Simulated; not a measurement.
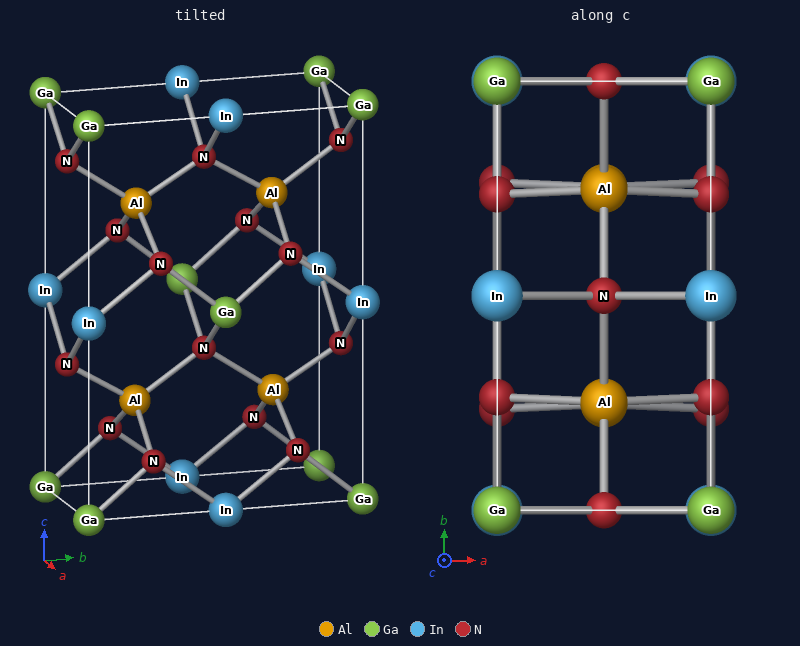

Drawn in the ball-and-stick manner and seen slightly off an axis and along the c axis. The conventional unit cell is outlined; an atom on or near a face, edge or corner is repeated at each equivalent position.

Al₂InGaN₄, space group Amm2 (No. 38), a = 3.22 Å, b = 6.46 Å, c = 9.13 Å, α = 90.00°, β = 90.00°, γ = 90.00°.

Method used: DFT r2SCAN, scalar-relativistic, plane waves, PAW. It ran with 500 eV cutoff, k-points about 0.23 Å⁻¹ apart, Gaussian smearing of 0.02 eV, no spin polarisation.

**What is the band gap, if any?**

A semiconductor at this level, with a gap of 2.12 eV on the k-mesh (the true edges may lie between mesh points, so the gap can be somewhat smaller).

The cell started as a structure listed in the Materials Project, with elements exchanged, so it need not be a known form of the compound. The structure drawn was relaxed with DFT r2SCAN, scalar-relativistic, plane waves, PAW.

Timing: the r2SCAN cell relaxation behind this (16 atoms in its input) needed 5 min of wall time on 2 threads of Intel Xeon 6975P-C (Granite Rapids), with a peak memory of 1.2 GiB. The host was shared with other jobs. The program was a development build.
